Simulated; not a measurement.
System: Hf.

Calculation: structures of one element relaxed from several starts, energies per atom over the lowest found; plane waves with PAW datasets, scalar-relativistic, 0 K, zero pressure, differences under 4 meV/atom not resolved, mostly without spin and no moment found where it was tried; k meshes differ from cell to cell, which blurs steps of a few meV. Level: PBEsol.

- wave cutoff: 420 eV

The lowest cell of each common structure type is shown, the nine lowest types at most, among those that were run; symmetric cells are held by their symmetry and may be saddle points.

What does the calculation give for the energies of relaxed structures above the lowest found? The cases: beta-tin; hcp; A15; bcc; simple hexagonal; dhcp; fcc; omega; 9R (Sm type).

The lowest is hcp; among the types shown, next come 9R (Sm type) and omega, from 32.7 meV/atom up. In rising order: hcp (0.0); 9R (Sm type) (32.7) and omega (33.6), within 4 of each other; dhcp (54.1); fcc (68.9); bcc (164.0); A15 (231.3); simple hexagonal (459.3); beta-tin (649.5), in meV/atom.

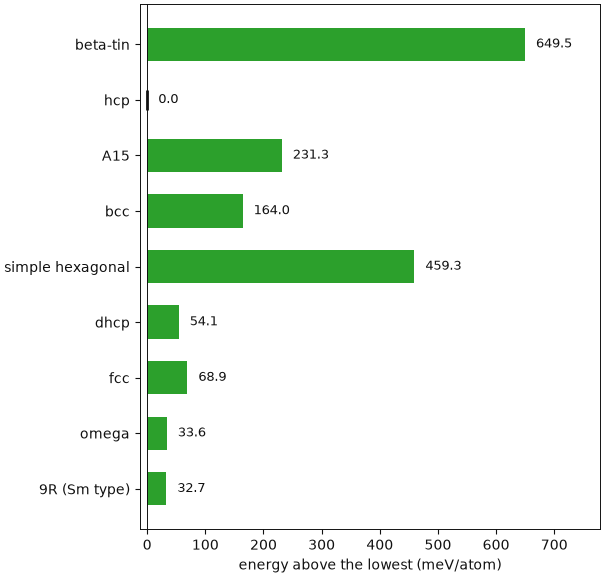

Keep in mind: the lowest cell of this level need not be the phase observed; 2 cells of other types, from 250 meV/atom up, lie in this range and aren't shown.

Run times: 16 timed runs behind this (PBEsol cell relaxation) took 4.7 s to 11 min of wall time each (median 2.7 min), on 1 to 4 threads of Arm Neoverse V1 (where recorded). Some hosts were shared with other jobs. The program was a development build.
